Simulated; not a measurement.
**Ge: a failed or faulty run and its cure**

System: Ge (8 atoms in the cell).
Method of run A: DFT, LDA, plane waves, PAW, PAW set soft_1.

The structure derives from a Materials Project entry. Text and figures count atoms from 1; the logs count them from 0 in places.

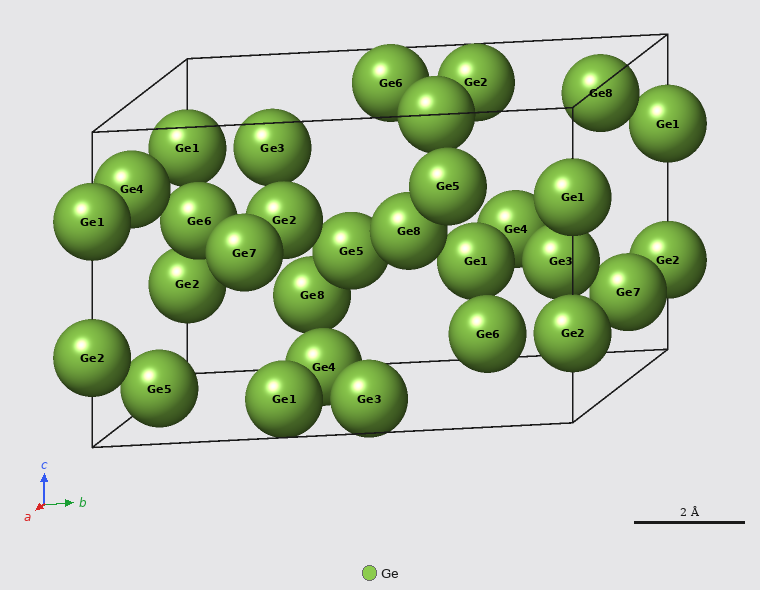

Figure 1. The structure as given in the input (spheres-only view of the cell 3 times as large as that of the calculation, set on its symmetry axes, seen slightly off an axis; atoms are numbered from 1 in the order of the input).

## The input, run A
```yaml
crystal:
  lattice:
    - [4.6361, 2.676653583, 1.9360574352]
    - [-4.6361, 2.676653583, 1.9360574352]
    - [0.0, -5.353307166, 1.9360574352]
  atoms:
    - { symbol: Xx, position: [0.71603722, 0.71603722, 0.71603722] }
    - { symbol: Ge, position: [0.28396278, 0.28396278, 0.28396278] }
    - { symbol: Ge, position: [0.0289443367, 0.7253625347, 0.5322921797] }
    - { symbol: Ge, position: [0.5322921797, 0.0289443367, 0.7253625347] }
    - { symbol: Ge, position: [0.7253625347, 0.5322921797, 0.0289443367] }
    - { symbol: Ge, position: [0.9710556633, 0.2746374653, 0.4677078203] }
    - { symbol: Ge, position: [0.4677078203, 0.9710556633, 0.2746374653] }
    - { symbol: Ge, position: [0.2746374653, 0.4677078203, 0.9710556633] }
basis:
  ecutwfc: 420
kpoints:
  mp_grid: { grid: [9, 9, 9] }
hamiltonian:
  xc: lda
  pseudopotentials: { kind: paw, paw: { folder: soft_1 } }
scf:
  occupations: { method: gaussian, width: 0.15 }
  max_iter: 80
output:
  forces: true
  eigenvalues: true
  stress: true
```

Launched with:
```bash
dft run input.yaml --threads 4 --pin off --max-ram 8192MiB --backend cpu --events-out ev --progress --plain --runs-dir out
```

Hardware: 4 threads of Arm Neoverse N1, 98 GiB of memory available, shared host.

## Output (run A)
```
Error: YAML parse error: error: line 7 column 17: `Xx` is not an element symbol (H … Og, case-exact)
 --> <input>:7:17
  |
5 |     - [0.0, -5.353307166, 1.9360574352]
6 |   atoms:
7 |     - { symbol: Xx, position: [0.71603722, 0.71603722, 0.71603722] }
  |                 ^ `Xx` is not an element symbol (H … Og, case-exact)
8 |     - { symbol: Ge, position: [0.28396278, 0.28396278, 0.28396278] }
9 |     - { symbol: Ge, position: [0.0289443367, 0.7253625347, 0.5322921797] }
  |
```

Q: What should be changed in this input?

A: A setting was made wrong on purpose: an unknown element (`crystal.atoms[0].symbol`). The program refused the input: “YAML parse error: error: line 7 column 17: `Xx` is not an element symbol (H … Og, case-exact) --> <input>:7:17 | 5 | - [0.0, -5.353307166, 1.9360574352] 6 | atoms: 7 | - { symbol: Xx, position: [0.71603722, 0.71603722, 0.71603722] } | ^ `Xx` is not an element symbol (H … Og, case-exact) 8 | - { symbol: Ge, position: …”

A run of the same system that converges differs from this input as follows (lines with − go, lines with + come):
```diff
-    - { symbol: Xx, position: [0.71603722, 0.71603722, 0.71603722] }
+    - { symbol: Ge, position: [0.71603722, 0.71603722, 0.71603722] }
-  max_iter: 80
```

## Output, shortened to warnings, some set-up lines, iterations and results (run B)
```
Warning: [file] the record states the generating functional pbe (its physics header spells it `PBE`), which answers neither for hamiltonian.xc's functional nor for the lda family's — results may be inconsistent (PPs are generated against a specific XC)
Basis set: ecut = 420 eV, 2827 PW (Γ)
Symmetry: 6 space group operations
k-points: 125 of 729
Initial density: superposition of atomic densities (chi_scale 0.1, normalization cell)
[...]
SCF iter   1: F=—  HF=-33724.671665 eV  |F-HF|=—  |Δ(HF+E_count)|=         —  Δρ=3.79e-2  dr2=1.77e0  ethr=3.10e-3  ⟨swp⟩=6.0  Hψ=29067  notcnv=0  defer=2
SCF iter   2: F=—  HF=-33724.462552 eV  |F-HF|=—  |Δ(HF+E_count)|=   2.09e-1  Δρ=2.44e-2  dr2=8.07e-1  ethr=1.58e-3  ⟨swp⟩=2.0  Hψ=10758  notcnv=0  defer=583
SCF iter   3: F=—  HF=-33724.283494 eV  |F-HF|=—  |Δ(HF+E_count)|=   1.79e-1  Δρ=3.24e-3  dr2=2.15e-2  ethr=7.21e-4  ⟨swp⟩=2.0  Hψ=10834  notcnv=0  defer=583
SCF iter   4: F=—  HF=-33724.269222 eV  |F-HF|=—  |Δ(HF+E_count)|=   1.43e-2  Δρ=2.28e-3  dr2=8.88e-3  ethr=1.92e-5  ⟨swp⟩=2.1  Hψ=13872  notcnv=0  defer=581
SCF iter   5: F=—  HF=-33724.268076 eV  |F-HF|=—  |Δ(HF+E_count)|=   1.15e-3  Δρ=5.63e-4  dr2=9.36e-4  ethr=7.93e-6  ⟨swp⟩=2.9  Hψ=14964  notcnv=0  defer=581
SCF iter   6: F=—  HF=-33724.267883 eV  |F-HF|=—  |Δ(HF+E_count)|=   1.93e-4  Δρ=1.32e-4  dr2=5.95e-5  ethr=8.36e-7  ⟨swp⟩=2.0  Hψ=9710  notcnv=0  defer=581
SCF iter   7: F=—  HF=-33724.267875 eV  |F-HF|=—  |Δ(HF+E_count)|=   7.29e-6  Δρ=4.23e-5  dr2=4.39e-6  ethr=5.31e-8  ⟨swp⟩=2.0  Hψ=9959  notcnv=0  defer=581
SCF iter   8: F=—  HF=-33724.267875 eV  |F-HF|=—  |Δ(HF+E_count)|=   6.69e-7  Δρ=1.60e-5  dr2=5.94e-7  ethr=3.92e-9  ⟨swp⟩=2.0  Hψ=14920  notcnv=0  defer=581
SCF iter   9: F=—  HF=-33724.267874 eV  |F-HF|=—  |Δ(HF+E_count)|=   4.51e-7  Δρ=7.01e-6  dr2=9.06e-8  ethr=8.93e-11  ⟨swp⟩=10.1  Hψ=40935  notcnv=0
SCF iter  10: F=-33724.267874 eV  HF=-33724.267874 eV  |F-HF|=1.51e-9  |Δ(HF+E_count)|=   6.02e-8  Δρ=2.37e-6  dr2=8.05e-9  ethr=8.09e-11  ⟨swp⟩=4.0  Hψ=24666  notcnv=0
SCF 1 converged in 10 iterations: F = -33724.267874 eV  dr2 = 8.05e-9
SCF converged after 10 iterations
Free energy (F): -33724.267874 eV
Harris-Foulkes:  -33724.267874 eV  (|F-HF|=1.51e-9)
Internal energy: -33724.259583 eV  (E = F + TS)
E sigma→0 (E₀):  -33724.263728 eV
Entropy (-TS):   -0.008292 eV (-1.036 meV/atom)
Fermi energy:    11.440010 eV
--- Per-component energies (eV) ---
  E_band       = -914.024896
  E_kinetic    = 761.653691
  E_local      = -16045.719708  (includes V_loc(G=0)·N_el)
  E_nonlocal   = 1768.848740
  E_hartree    = 7748.395804
  E_xc         = -580.683493
  E_vxc        = -536.960112  (∫ρ·V_xc dr)
  E_paw        = -15474.197290  (= ΣΔE_a)
  E_vpaw       = -2358.640776  (= ΣTr[D̂ρ^β])
  E_aug_tail   = 0.000133  (compensation charges beyond the density's cutoff)
  E_ewald      = -11917.824072
  E_core_change = 15.266612  (= ΣΔE_core)
  E_smearing   = -0.008292  (= −TS)
  E_closure    = 0.000000  (closes the sum)
  Σ components = -33724.267874   (vs F -33724.267874, Δ=0.00e0)
--- Forces (eV/Å), atoms counted from 1 ---
  atom   1  Ge    -0.00000000    -0.00000000    -0.26750352
  atom   2  Ge     0.00000000     0.00000000     0.26750352
  atom   3  Ge    -0.20202631     0.59671000     0.30746664
  atom   4  Ge    -0.41575286    -0.47331491     0.30746664
  atom   5  Ge     0.61777917    -0.12339508     0.30746664
  atom   6  Ge     0.20202631    -0.59671000    -0.30746664
  atom   7  Ge     0.41575286     0.47331491    -0.30746664
  atom   8  Ge    -0.61777917     0.12339508    -0.30746664
  max |Σ_I F_I| component: 1.11e-16 eV/Å
--- Stress (GPa, compression-positive) ---
       13.942680       0.000000       0.000000
       -0.000000      13.942680      -0.000000
        0.000000      -0.000000       3.749574
  P = ⅓ Tr σ = 10.5450 GPa (105.450 kbar)
```

## The two runs side by side

| quantity | run A | run B |
| --- | --- | --- |
| outcome | refused | converged |
| free energy per atom (eV) | – | −4215.5335 |
| gap on the mesh (eV) | – | 0.00 |
| pressure (GPa) | – | 10.54 |
| volume per atom (Å³) | – | 18.02 |
| largest force (eV/Å) | – | 0.701 |
| SCF iterations | – | 10 |
| irreducible k-points | – | 125 |
| plane waves at Γ | – | 2827 |

Notes on run B: Warnings of the run: the PAW datasets were made with another functional.
